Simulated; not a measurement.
# Nudged elastic band of Cd8CuS8 (charge +1) (part 2 of 3)

Cd8CuS8 (defect cell, 17 atoms in the cell, total charge +1); DFT PBEsol, scalar-relativistic, plane waves, PAW, no spin polarisation; cutoff 420 eV, 2×2×2 k-mesh, Gaussian smearing of 0.02 eV. The structure derives from a Materials Project entry. It belongs to a series of runs on one base structure; here: climbing-image band for the jump of Cu by 1.56 A.

Geometry of the input (Å; fractional positions):
```
0.0000  5.8239  -5.8239
5.8239  5.8239  0.0000
5.8239  0.0000  -5.8239
Cd 0.5074  0.4968  -0.0132
Cd 0.4508  -0.0510  0.1372
Cd 0.9967  0.4968  -0.0132
Cd 0.9970  0.0070  -0.0133
Cd 0.5025  0.4701  0.5125
Cd 0.5034  0.0034  0.5117
Cd 1.0014  0.5010  0.4838
Cd 0.9692  0.0035  0.5116
S  0.3752  0.3750  0.3634
S  0.3322  0.8334  0.4897
S  0.8741  0.3750  0.3634
S  0.8748  0.8749  0.3631
S  0.3766  0.3352  0.8993
S  0.3771  0.8769  0.8987
S  0.8776  0.3773  0.8552
S  0.8350  0.8770  0.8986
Cu 0.5711  0.0724  0.7729
```

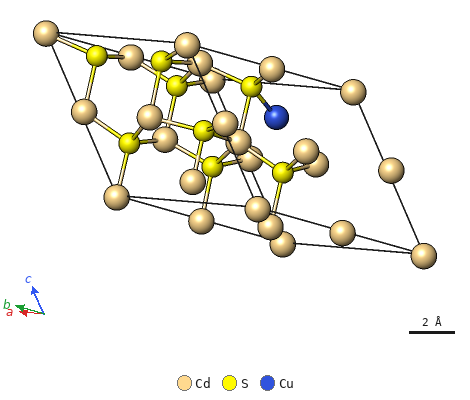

**Figure 1.** The starting structure (ball-and-stick view of the cell of the calculation, seen at an oblique angle).

**The program's output, continued**
```
NEB image 3
SCF 26 converged in 7 iterations: F = -79157.091177 eV  dr2 = 4.53e-8
NEB image 4
SCF 27 converged in 7 iterations: F = -79157.152329 eV  dr2 = 4.47e-8
NEB image 5
SCF 28 converged in 7 iterations: F = -79157.276599 eV  dr2 = 7.74e-9
NEB iter   6: max|band force component| = 1.905e-1 eV/Å  barrier→ = 0.2339 eV  barrier← = 0.2339 eV  CI = image 3  Δτ_max = 0.0432 Å  (35 SCF iters)
NEB image 1
SCF 29 converged in 7 iterations: F = -79157.276588 eV  dr2 = 5.26e-8
NEB image 2
SCF 30 converged in 8 iterations: F = -79157.165860 eV  dr2 = 1.59e-8
NEB image 3
SCF 31 converged in 7 iterations: F = -79157.108171 eV  dr2 = 4.44e-8
NEB image 4
SCF 32 converged in 8 iterations: F = -79157.165860 eV  dr2 = 1.59e-8
NEB image 5
SCF 33 converged in 7 iterations: F = -79157.276588 eV  dr2 = 5.26e-8
NEB iter   7: max|band force component| = 2.322e-1 eV/Å  barrier→ = 0.2169 eV  barrier← = 0.2169 eV  CI = image 3  Δτ_max = 0.0864 Å  (37 SCF iters)
NEB image 1
SCF 34 converged in 8 iterations: F = -79157.276211 eV  dr2 = 2.16e-8
NEB image 2
SCF 35 converged in 8 iterations: F = -79157.199088 eV  dr2 = 2.97e-8
NEB image 3
SCF 36 converged in 8 iterations: F = -79157.150774 eV  dr2 = 1.56e-8
NEB image 4
SCF 37 converged in 8 iterations: F = -79157.199088 eV  dr2 = 2.96e-8
NEB image 5
SCF 38 converged in 8 iterations: F = -79157.276212 eV  dr2 = 2.16e-8
NEB iter   8: max|band force component| = 3.031e-1 eV/Å  barrier→ = 0.1743 eV  barrier← = 0.1743 eV  CI = image 3  Δτ_max = 0.0866 Å  (40 SCF iters)
NEB image 1
SCF 39 converged in 8 iterations: F = -79157.283134 eV  dr2 = 2.67e-8
NEB image 2
SCF 40 converged in 8 iterations: F = -79157.239677 eV  dr2 = 3.45e-8
NEB image 3
SCF 41 converged in 8 iterations: F = -79157.203798 eV  dr2 = 1.39e-8
NEB image 4
SCF 42 converged in 8 iterations: F = -79157.239677 eV  dr2 = 3.42e-8
NEB image 5
SCF 43 converged in 8 iterations: F = -79157.283134 eV  dr2 = 2.66e-8
NEB iter   9: max|band force component| = 3.583e-1 eV/Å  barrier→ = 0.1213 eV  barrier← = 0.1213 eV  CI = image 3  Δτ_max = 0.1727 Å  (40 SCF iters)
NEB image 1
SCF 44 converged in 9 iterations: F = -79157.302427 eV  dr2 = 5.01e-8
NEB image 2
SCF 45 converged in 9 iterations: F = -79157.310310 eV  dr2 = 9.01e-8
NEB image 3
SCF 46 converged in 8 iterations: F = -79157.327188 eV  dr2 = 6.33e-8
NEB image 4
SCF 47 converged in 9 iterations: F = -79157.310309 eV  dr2 = 9.04e-8
NEB image 5
SCF 48 converged in 9 iterations: F = -79157.302428 eV  dr2 = 5.01e-8
NEB iter  10: max|band force component| = 4.030e-1 eV/Å  barrier→ = 0.0226 eV  barrier← = 0.0226 eV  CI = image 1  Δτ_max = 0.0862 Å  (44 SCF iters)
NEB image 1
SCF 49 converged in 8 iterations: F = -79157.293145 eV  dr2 = 1.92e-8
NEB image 2
SCF 50 converged in 8 iterations: F = -79157.340011 eV  dr2 = 9.55e-9
NEB image 3
SCF 51 converged in 8 iterations: F = -79157.400786 eV  dr2 = 1.78e-8
NEB image 4
SCF 52 converged in 8 iterations: F = -79157.350044 eV  dr2 = 2.43e-8
NEB image 5
SCF 53 converged in 8 iterations: F = -79157.311188 eV  dr2 = 8.30e-9
NEB iter  11: max|band force component| = 4.384e-1 eV/Å  barrier→ = 0.0319 eV  barrier← = 0.0319 eV  CI = image 1  Δτ_max = 0.0431 Å  (40 SCF iters)
NEB image 1
SCF 54 converged in 8 iterations: F = -79157.296479 eV  dr2 = 2.83e-8
NEB image 2
SCF 55 converged in 8 iterations: F = -79157.368578 eV  dr2 = 9.80e-9
NEB image 3
SCF 56 converged in 8 iterations: F = -79157.443287 eV  dr2 = 1.91e-8
NEB image 4
SCF 57 converged in 7 iterations: F = -79157.383958 eV  dr2 = 8.61e-8
NEB image 5
SCF 58 converged in 7 iterations: F = -79157.315132 eV  dr2 = 3.19e-8
NEB iter  12: max|band force component| = 4.034e-1 eV/Å  barrier→ = 0.0286 eV  barrier← = 0.0286 eV  CI = image 1  Δτ_max = 0.0860 Å  (38 SCF iters)
NEB image 1
SCF 59 converged in 7 iterations: F = -79157.298947 eV  dr2 = 2.23e-8
NEB image 2
SCF 60 converged in 8 iterations: F = -79157.406435 eV  dr2 = 2.04e-8
NEB image 3
SCF 61 converged in 8 iterations: F = -79157.506078 eV  dr2 = 4.59e-8
NEB image 4
SCF 62 converged in 8 iterations: F = -79157.430562 eV  dr2 = 2.39e-8
NEB image 5
SCF 63 converged in 8 iterations: F = -79157.319262 eV  dr2 = 9.09e-9
NEB iter  13: max|band force component| = 3.812e-1 eV/Å  barrier→ = 0.0261 eV  barrier← = 0.0261 eV  CI = image 1  Δτ_max = 0.1703 Å  (39 SCF iters)
NEB image 1
SCF 64 converged in 8 iterations: F = -79157.301411 eV  dr2 = 1.76e-8
NEB image 2
SCF 65 converged in 8 iterations: F = -79157.458055 eV  dr2 = 9.57e-8
NEB image 3
SCF 66 converged in 8 iterations: F = -79157.594674 eV  dr2 = 8.23e-8
NEB image 4
SCF 67 converged in 9 iterations: F = -79157.503396 eV  dr2 = 2.77e-8
NEB image 5
SCF 68 converged in 8 iterations: F = -79157.330624 eV  dr2 = 6.20e-9
NEB iter  14: max|band force component| = 2.654e-1 eV/Å  barrier→ = 0.0237 eV  barrier← = 0.0237 eV  CI = image 1  Δτ_max = 0.1944 Å  (41 SCF iters)
NEB image 1
SCF 69 converged in 6 iterations: F = -79157.301565 eV  dr2 = 8.39e-8
NEB image 2
SCF 70 converged in 8 iterations: F = -79157.471709 eV  dr2 = 6.91e-9
NEB image 3
SCF 71 converged in 9 iterations: F = -79157.667286 eV  dr2 = 1.86e-8
NEB image 4
SCF 72 converged in 9 iterations: F = -79157.575376 eV  dr2 = 1.58e-8
NEB image 5
SCF 73 converged in 8 iterations: F = -79157.347546 eV  dr2 = 8.89e-9
NEB iter  15: max|band force component| = 1.358e-1 eV/Å  barrier→ = 0.0235 eV  barrier← = 0.0235 eV  CI = image 1  Δτ_max = 0.1926 Å  (40 SCF iters)
NEB image 1
preconditioner: auto → Resta (q_TF=auto, 2.486 Å⁻¹)  ε∞=5.4  [insulator: Δε(μ)=0.594 eV  Ē_g=11.038 eV  σ=0.020 eV  W_gap=1.00  n_scr=112 (ndim 8)  ℏωp=23.2 eV  f_vac=0.123  D(μ)=0.00/eV (n_scr^D=0)  ε∞_Penn≈5.4]
SCF 74 converged in 6 iterations: F = -79157.301662 eV  dr2 = 1.50e-8
NEB image 2
preconditioner: auto → Resta (q_TF=auto, 2.486 Å⁻¹)  ε∞=5.4  [insulator: Δε(μ)=0.737 eV  Ē_g=11.073 eV  σ=0.020 eV  W_gap=1.00  n_scr=112 (ndim 8)  ℏωp=23.2 eV  f_vac=0.122  D(μ)=0.00/eV (n_scr^D=0)  ε∞_Penn≈5.4]
SCF 75 converged in 8 iterations: F = -79157.491755 eV  dr2 = 8.26e-9
NEB image 3
preconditioner: auto → Resta (q_TF=auto, 2.486 Å⁻¹)  ε∞=5.4  [insulator: Δε(μ)=0.478 eV  Ē_g=11.088 eV  σ=0.020 eV  W_gap=1.00  n_scr=112 (ndim 8)  ℏωp=23.2 eV  f_vac=0.128  D(μ)=0.00/eV (n_scr^D=0)  ε∞_Penn≈5.4]
SCF 76 converged in 9 iterations: F = -79157.707622 eV  dr2 = 1.84e-8
NEB image 4
preconditioner: auto → Resta (q_TF=auto, 2.486 Å⁻¹)  ε∞=5.4  [insulator: Δε(μ)=0.640 eV  Ē_g=11.083 eV  σ=0.020 eV  W_gap=1.00  n_scr=112 (ndim 8)  ℏωp=23.2 eV  f_vac=0.125  D(μ)=0.00/eV (n_scr^D=0)  ε∞_Penn≈5.4]
SCF 77 converged in 8 iterations: F = -79157.613094 eV  dr2 = 2.16e-8
NEB image 5
iter 1 solved again at ethr=2.69e-6 eV; its pass at ethr=3.10e-3 eV (dr2=6.09e-3 eV) is discarded
SCF iter   1: F=—  HF=-79157.364768 eV  |F-HF|=—  |Δ(HF+E_count)|=         —  Δρ=2.02e-3  dr2=6.22e-3  ethr=2.69e-6  ⟨swp⟩=3.0  Hψ=4468  notcnv=0
preconditioner: auto → Resta (q_TF=auto, 2.486 Å⁻¹)  ε∞=5.4  [insulator: Δε(μ)=0.703 eV  Ē_g=11.062 eV  σ=0.020 eV  W_gap=1.00  n_scr=112 (ndim 8)  ℏωp=23.2 eV  f_vac=0.122  D(μ)=0.00/eV (n_scr^D=0)  ε∞_Penn≈5.4]
SCF iter   2: F=—  HF=-79157.363207 eV  |F-HF|=—  |Δ(HF+E_count)|=   1.56e-3  Δρ=1.13e-3  dr2=2.13e-3  ethr=2.69e-6  ⟨swp⟩=2.0  Hψ=2155  notcnv=0
SCF iter   3: F=—  HF=-79157.363013 eV  |F-HF|=—  |Δ(HF+E_count)|=   1.95e-4  Δρ=9.96e-4  dr2=2.18e-3  ethr=9.43e-7  ⟨swp⟩=2.0  Hψ=2173  notcnv=0
SCF iter   4: F=—  HF=-79157.362533 eV  |F-HF|=—  |Δ(HF+E_count)|=   4.79e-4  Δρ=1.08e-4  dr2=3.91e-5  ethr=9.43e-7  ⟨swp⟩=2.0  Hψ=2022  notcnv=0
SCF iter   5: F=—  HF=-79157.362471 eV  |F-HF|=—  |Δ(HF+E_count)|=   6.22e-5  Δρ=1.79e-5  dr2=1.64e-6  ethr=1.73e-8  ⟨swp⟩=2.0  Hψ=1992  notcnv=0
SCF iter   6: F=—  HF=-79157.362471 eV  |F-HF|=—  |Δ(HF+E_count)|=   9.48e-8  Δρ=6.46e-6  dr2=2.27e-7  ethr=7.24e-10  ⟨swp⟩=2.0  Hψ=1896  notcnv=0
SCF iter   7: F=-79157.362471 eV  HF=-79157.362471 eV  |F-HF|=7.13e-8  |Δ(HF+E_count)|=   5.77e-8  Δρ=5.46e-6  dr2=9.82e-8  ethr=4.42e-11  ⟨swp⟩=4.0  Hψ=3575  notcnv=0
SCF 78 converged in 7 iterations: F = -79157.362471 eV  dr2 = 9.82e-8
NEB image 2
NSCF: frozen V_eff on 8 k-points
NEB image 3
NSCF: frozen V_eff on 8 k-points
NEB image 4
NSCF: frozen V_eff on 8 k-points
NEB image 5
NSCF: frozen V_eff on 8 k-points
NEB image 1
NSCF: frozen V_eff on 8 k-points
the band table was solved once a step of the walk had ended and its energy, with any forces and stress, was formed, with the checks that follow a solve (3724 applications of the Hamiltonian). They found nothing against the state; the energy, forces and stress were not computed again (output.eigenvalues in the input reference)
NEB iter  16: max|band force component| = 4.433e-2 eV/Å  barrier→ = 0.0234 eV  barrier← = 0.0234 eV  CI = image 1  Δτ_max = 0.0000 Å  (38 SCF iters)
```

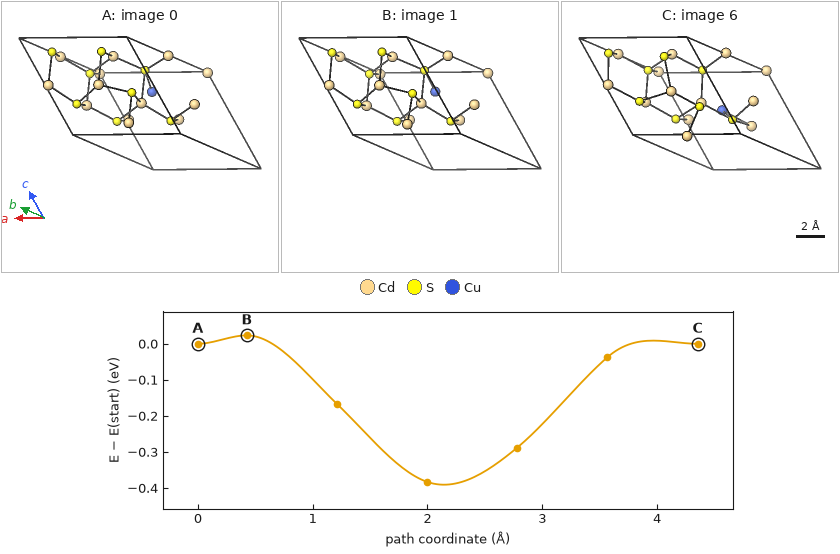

**Figure 2.** Images of the last band (counted from 0; ball-and-stick, reduced simulation cell, seen at an oblique angle) above the energy along the path; the line is a cubic interpolation that uses the forces. The highest image is number 1, 0.023 eV above the start and 0.023 eV above the end (the climbing image); start and end have the same energy. The path is 4.35 Å long, and Cu17 moves most (1.56 Å). The band converged in 16 iterations.

```
WARN: NEB end point (image 6): the path dips 0.382558 eV below it before the top, so the barrier from the dip is that much higher. The path crosses a lower well, or the end point is a saddle point, which neb.relax_end_points tests for
SCF converged after 6 iterations
Free energy (F): -79157.301662 eV
Harris-Foulkes:  -79157.301662 eV  (|F-HF|=1.21e-9)
Internal energy: -79157.301662 eV  (E = F + TS)
E sigma→0 (E₀):  -79157.301662 eV
Fermi energy:    7.927470 eV
--- Per-component energies (eV) ---
  E_band       = -4457.255183
  E_kinetic    = 5181.481291
  E_local      = -37931.477361  (includes V_loc(G=0)·N_el)
  E_nonlocal   = 922.061795
  E_hartree    = 17378.999413
  E_xc         = -2249.759447
  E_vxc        = -2567.134247  (∫ρ·V_xc dr)
  E_paw        = -38418.265446  (= ΣΔE_a)
  E_vpaw       = -4820.185933  (= ΣTr[D̂ρ^β])
  E_aug_tail   = 0.000348  (compensation charges beyond the density's cutoff)
  E_ewald      = -24043.779730
  E_core_change = 3.437474  (= ΣΔE_core)
  E_smearing   = -0.000000  (= −TS)
  E_closure    = -0.000000  (closes the sum)
  E_deformation_potential = 13.520576  (in the stress; not in F)
  Σ components = -79157.301662   (vs F -79157.301662, Δ=0.00e0)
--- Forces (eV/Å), atoms counted from 1 ---
  atom   1  Cd     0.00201710    -0.00165667     0.00256354
  atom   2  Cd    -0.00420050     0.00761052    -0.00675074
  atom   3  Cd    -0.00273731     0.00228008    -0.00194677
  atom   4  Cd    -0.00007019     0.00089988    -0.00202205
  atom   5  Cd     0.00168010    -0.00078870    -0.00081845
  atom   6  Cd     0.00295777    -0.00709137    -0.00119050
  atom   7  Cd     0.00085862     0.00236534    -0.00265083
  atom   8  Cd    -0.00036970     0.00214949     0.00148961
  atom   9  S      0.00066997     0.00060955     0.00021004
  atom  10  S     -0.00071998     0.00002606     0.00419238
  atom  11  S     -0.00171456    -0.00378969     0.00103807
  atom  12  S     -0.00077552     0.00189713     0.00018670
  atom  13  S     -0.00650604    -0.00282464     0.00003084
  atom  14  S     -0.00134091     0.00521294     0.00243030
  atom  15  S     -0.00018205    -0.00004550    -0.00259400
  atom  16  S      0.00761846    -0.00779360     0.00581475
  atom  17  Cu     0.00282674     0.00093191     0.00003342
  max |Σ_I F_I| component: 1.63e-5 eV/Å
--- Band table (eV; the first three rows and the last of 8) ---
  k-point 0: bands = ["-103.6192", "-94.1401", "-93.8105", "-93.8103", "-93.7600", "-93.6620", "-93.6175", "-93.6170", "-93.5022", "-61.3080", "-61.1810", "-61.0270", "-55.2610", "-55.2459", "-55.2205", "-54.9481", "-54.9478", "-54.8983", "-54.8979", "-54.8923", "-54.8919", "-54.8918", "-54.8535", "-54.8431", "-54.7773", "-54.7619", "-54.7599", "-54.7336", "-54.7330", "-54.7194", "-54.7188", "-54.7126", "-54.7121", "-54.6121", "-54.6063", "-54.6038", "-5.1242", "-4.7091", "-4.5349", "-4.5273", "-4.4571", "-4.3376", "-4.3107", "-4.2975", "-0.5951", "-0.4661", "-0.4567", "-0.2095", "-0.2061", "-0.1858", "-0.1822", "-0.1512", "-0.1112", "-0.0999", "-0.0853", "-0.0827", "-0.0722", "-0.0545", "0.0526", "0.0702", "0.0809", "0.0868", "0.1094", "0.1107", "0.1212", "0.2042", "0.2263", "0.2481", "0.2647", "0.2972", "0.3006", "0.3195", "0.3536", "0.3573", "0.3623", "0.3950", "0.4676", "0.4680", "0.4760", "0.5209", "0.6260", "0.7398", "0.7534", "0.8069", "2.4444", "2.8919", "2.9206", "2.9962", "3.3470", "3.4052", "3.4205", "4.6487", "4.7877", "5.1570", "5.2587", "5.3147", "5.4531", "5.5322", "5.7042", "5.8076", "6.0921", "6.1098", "6.5760", "6.6548", "6.7164", "6.7311", "6.8950", "6.9224", "7.1293", "7.1351", "7.4241", "7.6056", "7.6303", "8.2246", "9.5956", "10.1220", "10.3245", "10.3388", "10.4233", "10.8086", "10.9702", "11.5209", "11.6657", "11.7001", "13.1201", "13.5685", "13.5721", "13.9099", "14.0172", "14.0900", "14.1223", "14.2294", "14.3666", "14.4033", "14.4652", "14.5617"]
  k-point 1: bands = ["-103.6192", "-94.1401", "-93.8105", "-93.8103", "-93.7600", "-93.6620", "-93.6175", "-93.6170", "-93.5022", "-61.3080", "-61.1810", "-61.0270", "-55.2610", "-55.2459", "-55.2205", "-54.9481", "-54.9478", "-54.8983", "-54.8979", "-54.8923", "-54.8919", "-54.8918", "-54.8535", "-54.8431", "-54.7773", "-54.7619", "-54.7599", "-54.7336", "-54.7330", "-54.7194", "-54.7188", "-54.7126", "-54.7121", "-54.6121", "-54.6063", "-54.6038", "-4.9184", "-4.8676", "-4.5170", "-4.5137", "-4.4444", "-4.3900", "-4.3366", "-4.3341", "-0.5758", "-0.4502", "-0.4351", "-0.2476", "-0.2265", "-0.1873", "-0.1589", "-0.0987", "-0.0882", "-0.0787", "-0.0464", "-0.0442", "-0.0300", "-0.0229", "0.0191", "0.0312", "0.0490", "0.0513", "0.0733", "0.1130", "0.1490", "0.1640", "0.1721", "0.1815", "0.1976", "0.2500", "0.2515", "0.2680", "0.2885", "0.3333", "0.3386", "0.3803", "0.4142", "0.4182", "0.4937", "0.5067", "0.5623", "0.7319", "0.7416", "0.7625", "2.9706", "3.2712", "3.4426", "3.5047", "3.6154", "3.6368", "4.2140", "4.6315", "4.7617", "4.8901", "4.9999", "5.1817", "5.2408", "5.4556", "5.4923", "5.5641", "5.7538", "5.7716", "5.9483", "6.1144", "6.2200", "6.2336", "6.3343", "6.5824", "6.6922", "7.1068", "7.1573", "7.4814", "7.4877", "9.8981", "10.0595", "10.4303", "11.1934", "11.3477", "11.4915", "11.5033", "11.5983", "11.6667", "12.0958", "12.8309", "12.9438", "13.0831", "13.1489", "13.6011", "13.7663", "14.0269", "14.1390", "14.2220", "14.2656", "14.2705", "14.6491", "14.6605"]
```

The PBEsol path search behind this (17 atoms in its input) took 6.4 min (wall time) on 4 threads of Intel Xeon Platinum 8488C (Sapphire Rapids), with a peak memory of 2.4 GiB. Command: `dft run input.yaml --threads 4 --pin off --max-ram 8192MiB --backend cpu --events-out ev --progress --plain --runs-dir out`. The host was shared with other jobs. The program was a development build.
